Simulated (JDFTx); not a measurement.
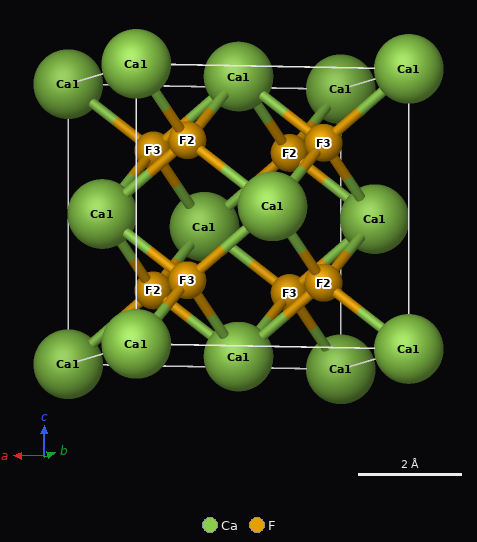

Fig. 1: The structure as given in the input (ball-and-stick view of the cell 4 times as large as that of the calculation, set on its symmetry axes, seen at an oblique angle; atoms are numbered from 1 in the order of the input). An atom can appear more than once, as a periodic image. Near neighbours in the periodic cell (some may lie outside the picture): Ca has 8 F at 2.37 Å; F has 4 Ca at 2.37 Å.

**Band-structure run, with input and output: CaF$_{2}$**

The run: band-structure run of CaF$_{2}$ (3 atoms in the cell). Method and program: Kohn-Sham DFT of a periodic cell, PBEsol, SG15-PBE-1.2, no spin polarisation (JDFTx 1.7.0 (patched build)).

The structure derives from an entry of the Crystallography Open Database.

## Input
```
include CaF2.lattice
coords-type Lattice
include CaF2.ionpos

ion-species pseudo/Ca.upf
ion-species pseudo/F.upf
elec-cutoff 50 400
elec-ex-corr gga-PBEsol
elec-smearing Fermi 0.0018374661
elec-n-bands 18
electronic-minimize nIterations 30 energyDiffThreshold 1e-06
davidson-band-ratio 1.3
forces-output-coords Cartesian
include path.kpoints
symmetries none
fix-electron-density run.$VAR

dump-name bands.$VAR
dump End Ecomponents EigStats BandEigs Kpoints Forces
```

## File CaF2.lattice
```
lattice \
    0.0000000000     5.1608420464     5.1608420464 \
    5.1608420464     0.0000000000     5.1608420464 \
    5.1608420464     5.1608420464     0.0000000000
```

## File CaF2.ionpos
```
ion Ca     0.0000000000     0.0000000000     0.0000000000 1
ion F      0.7500000000     0.7500000000     0.7500000000 1
ion F      0.2500000000     0.2500000000     0.2500000000 1
```

## File path.kpoints
```
kpoint +0.0000000000 +0.0000000000 +0.0000000000 0.020000000000
kpoint +0.0714285714 +0.0000000000 +0.0714285714 0.020000000000
kpoint +0.1428571429 +0.0000000000 +0.1428571429 0.020000000000
kpoint +0.2142857143 +0.0000000000 +0.2142857143 0.020000000000
kpoint +0.2857142857 +0.0000000000 +0.2857142857 0.020000000000
kpoint +0.3571428571 +0.0000000000 +0.3571428571 0.020000000000
kpoint +0.4285714286 +0.0000000000 +0.4285714286 0.020000000000
kpoint +0.5000000000 +0.0000000000 +0.5000000000 0.020000000000
kpoint +0.5000000000 +0.0833333333 +0.5833333333 0.020000000000
kpoint +0.5000000000 +0.1666666667 +0.6666666667 0.020000000000
kpoint +0.5000000000 +0.2500000000 +0.7500000000 0.020000000000
kpoint +0.4375000000 +0.3125000000 +0.7500000000 0.020000000000
kpoint +0.3750000000 +0.3750000000 +0.7500000000 0.020000000000
kpoint +0.3281250000 +0.3281250000 +0.6562500000 0.020000000000
kpoint +0.2812500000 +0.2812500000 +0.5625000000 0.020000000000
kpoint +0.2343750000 +0.2343750000 +0.4687500000 0.020000000000
kpoint +0.1875000000 +0.1875000000 +0.3750000000 0.020000000000
kpoint +0.1406250000 +0.1406250000 +0.2812500000 0.020000000000
kpoint +0.0937500000 +0.0937500000 +0.1875000000 0.020000000000
kpoint +0.0468750000 +0.0468750000 +0.0937500000 0.020000000000
kpoint +0.0000000000 +0.0000000000 +0.0000000000 0.020000000000
kpoint +0.0833333333 +0.0833333333 +0.0833333333 0.020000000000
kpoint +0.1666666667 +0.1666666667 +0.1666666667 0.020000000000
kpoint +0.2500000000 +0.2500000000 +0.2500000000 0.020000000000
kpoint +0.3333333333 +0.3333333333 +0.3333333333 0.020000000000
kpoint +0.4166666667 +0.4166666667 +0.4166666667 0.020000000000
kpoint +0.5000000000 +0.5000000000 +0.5000000000 0.020000000000
kpoint +0.5250000000 +0.4500000000 +0.5250000000 0.020000000000
kpoint +0.5500000000 +0.4000000000 +0.5500000000 0.020000000000
kpoint +0.5750000000 +0.3500000000 +0.5750000000 0.020000000000
kpoint +0.6000000000 +0.3000000000 +0.6000000000 0.020000000000
kpoint +0.6250000000 +0.2500000000 +0.6250000000 0.020000000000
kpoint +0.5625000000 +0.2500000000 +0.6875000000 0.020000000000
kpoint +0.5000000000 +0.2500000000 +0.7500000000 0.020000000000
kpoint +0.5000000000 +0.2916666667 +0.7083333333 0.020000000000
kpoint +0.5000000000 +0.3333333333 +0.6666666667 0.020000000000
kpoint +0.5000000000 +0.3750000000 +0.6250000000 0.020000000000
kpoint +0.5000000000 +0.4166666667 +0.5833333333 0.020000000000
kpoint +0.5000000000 +0.4583333333 +0.5416666667 0.020000000000
kpoint +0.5000000000 +0.5000000000 +0.5000000000 0.020000000000
kpoint +0.4791666667 +0.4791666667 +0.5416666667 0.020000000000
kpoint +0.4583333333 +0.4583333333 +0.5833333333 0.020000000000
kpoint +0.4375000000 +0.4375000000 +0.6250000000 0.020000000000
kpoint +0.4166666667 +0.4166666667 +0.6666666667 0.020000000000
kpoint +0.3958333333 +0.3958333333 +0.7083333333 0.020000000000
kpoint +0.3750000000 +0.3750000000 +0.7500000000 0.020000000000
kpoint +0.6250000000 +0.2500000000 +0.6250000000 0.020000000000
kpoint +0.5833333333 +0.1666666667 +0.5833333333 0.020000000000
kpoint +0.5416666667 +0.0833333333 +0.5416666667 0.020000000000
kpoint +0.5000000000 +0.0000000000 +0.5000000000 0.020000000000
```

Hardware: 1 thread of Intel Xeon @ 2.50GHz (Skylake/Cascade Lake), 128 GiB of memory available, shared host.

Launched with:
```bash
jdftx -c 1 -i bands.in -o bands.out
```

## The program's output
```
*************** JDFTx 1.7.0 (patched build) ***************

Input parsed successfully to the following command list (including defaults):
[... the input with its defaults ...]

---------- Initializing the Grid ----------
R =
[            0      5.16084      5.16084  ]
[      5.16084            0      5.16084  ]
[      5.16084      5.16084            0  ]
unit cell volume = 274.911
G =
[  -0.608736   0.608736   0.608736  ]
[   0.608736  -0.608736   0.608736  ]
[   0.608736   0.608736  -0.608736  ]
Minimum fftbox size, Smin = [  68  68  68  ]
Chosen fftbox size, S = [  70  70  70  ]

---------- Initializing tighter grid for wavefunction operations ----------
R =
[            0      5.16084      5.16084  ]
[      5.16084            0      5.16084  ]
[      5.16084      5.16084            0  ]
unit cell volume = 274.911
G =
[  -0.608736   0.608736   0.608736  ]
[   0.608736  -0.608736   0.608736  ]
[   0.608736   0.608736  -0.608736  ]
Minimum fftbox size, Smin = [  48  48  48  ]
Chosen fftbox size, S = [  48  48  48  ]

---------- Exchange Correlation functional ----------
Initalized PBEsol GGA exchange.
Initalized PBEsol GGA correlation.

---------- Setting up pseudopotentials ----------
Width of ionic core gaussian charges (only for fluid interactions / plotting) set to 0

Reading pseudopotential file 'pseudo/Ca.upf':
  'Ca' pseudopotential, 'PBE' functional
  Generated using ONCVPSP code by D. R. Hamann
  10 valence electrons, 0 orbitals, 6 projectors, 602 radial grid points, with lMax = 2
  Core radius for overlap checks: 2.06 bohrs.

Reading pseudopotential file 'pseudo/F.upf':
  'F' pseudopotential, 'PBE' functional
  Generated using ONCVPSP code by D. R. Hamann
  7 valence electrons, 0 orbitals, 4 projectors, 602 radial grid points, with lMax = 1
  Core radius for overlap checks: 1.46 bohrs.

Initialized 2 species with 3 total atoms.

Folded 50 k-points by 1x1x1 to 50 k-points.

---------- Setting up k-points, bands, fillings ----------
No reducable k-points.
Computing the number of bands and number of electrons
Calculating initial fillings.
nElectrons:  24.000000   nBands: 18   nStates: 50

----- Setting up reduced wavefunction bases (one per k-point) -----
average nbasis = 4640.600 , ideal nbasis = 4642.380

---------- Setting up ewald sum ----------
Optimum gaussian width for ewald sums = 2.190799 bohr.
Real space sum over 1331 unit cells with max indices [  5  5  5  ]
Reciprocal space sum over 3375 terms with max indices [  7  7  7  ]

---------- Allocating electronic variables ----------
Reading n from file 'run.n' ... done
Initializing wave functions:  (No orbitals for LCAO)  bandwidth-limited random numbers

----------- Band structure minimization -------------
Minimization will be done independently for each quantum number.

---- Minimization of quantum number:     0  [ +0.0000000 +0.0000000 +0.0000000 ]  0.040000000 ----
BandDavidson: Iter:   0  Eband: +0.369903459797710
BandDavidson: Iter:   1  Eband: +0.110269948142305  dEband: -2.596335e-01
BandDavidson: Iter:   2  Eband: +0.031230406912033  dEband: -7.903954e-02
BandDavidson: Iter:   3  Eband: +0.007216837089421  dEband: -2.401357e-02
[... 882 lines of inner loops ...]
BandDavidson: Iter:  12  Eband: -0.014140164267880  dEband: -1.319718e-06
BandDavidson: Iter:  13  Eband: -0.014140545083150  dEband: -3.808153e-07
BandDavidson: Converged (dEband<1.000000e-06)
	FillingsUpdate:  mu: +0.300000000  nElectrons: 24.000000

Dumping 'bands.eigStats' ...
	eMin: -1.197415 at state 0 ( [ +0.000000 +0.000000 +0.000000 ] spin 0 )
	HOMO: +0.123427 at state 49 ( [ +0.500000 +0.000000 +0.500000 ] spin 0 )
	mu  : +0.300000
	LUMO: +0.382642 at state 20 ( [ +0.000000 +0.000000 +0.000000 ] spin 0 )
	eMax: +0.653470 at state 9 ( [ +0.500000 +0.166667 -0.333333 ] spin 0 )
	HOMO-LUMO gap: +0.259215
	Optical gap  : +0.268762 at state 0 ( [ +0.000000 +0.000000 +0.000000 ] spin 0 )
Done!
```

## Key numbers

- outcome: converged
- space group (tolerance 0.01 Å): Fm-3m (225)
- electrons treated: 24
- gap on the band path: 7.05 eV
- wall time: 64 s
- peak memory: 0.14 GiB

## Remarks

The settings depart from the standard set-up of this series, which can bear on the numbers. Points of doubt noted for this run: coarse mesh.
